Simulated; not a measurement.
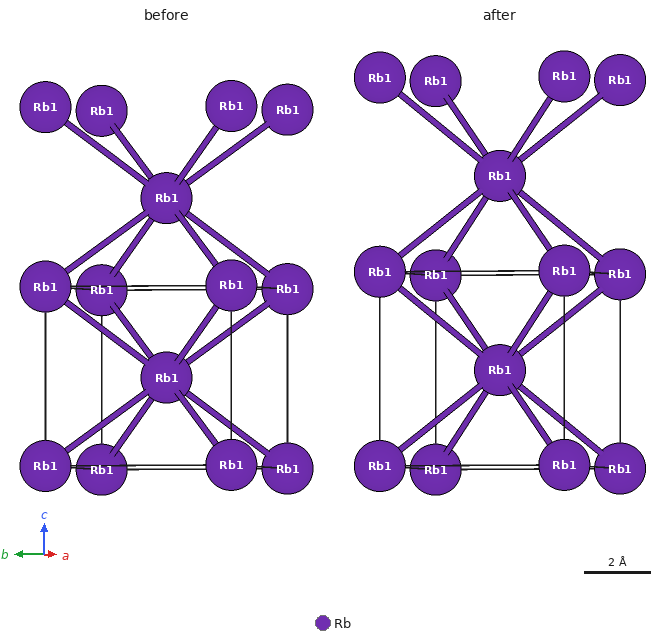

Left: a symmetric starting cell of Rb. Right: the same structure after one change, at the same scale. Style: ball-and-stick. Shown: the conventional cell (2 times the calculation's cell), repeated 1 × 1 × 2 with one cell outlined, from a free direction. Lengths and directions refer to the drawn axes.

Theory: DFT LDA, scalar-relativistic, plane waves, PAW. (plane-wave cutoff 420 eV; k-point mesh 10 × 10 × 10; occupations gaussian; smearing width 0.1 eV; no spin polarisation)

**What distinguishes the right structure from the left one?**

The cell is strained by +8.2 % along c and −0.8 % across it (volume +6.6 %), the atoms keeping their fractional coordinates. No relaxation follows. The starting cell wasn't computed here and needn't be at equilibrium, so pressure and forces aren't due to the change alone.

**And its effect?**

Some distances before and after: Rb–Rb 4.992 → 5.093 Å. The space group stays I4/mmm (No. 139). The pressure is −0.6 GPa (not all of it need come from the change, since the unchanged cell can be under pressure at this level too). All forces vanish by symmetry.

The LDA single point behind this needed 7.1 s (wall time) on one thread (processor not recorded). Launch command: `dft run input.yaml --threads 1 --pin off --max-ram 1331MiB --backend cpu --events-out ev --progress --plain --runs-dir out`. The program was a development build.
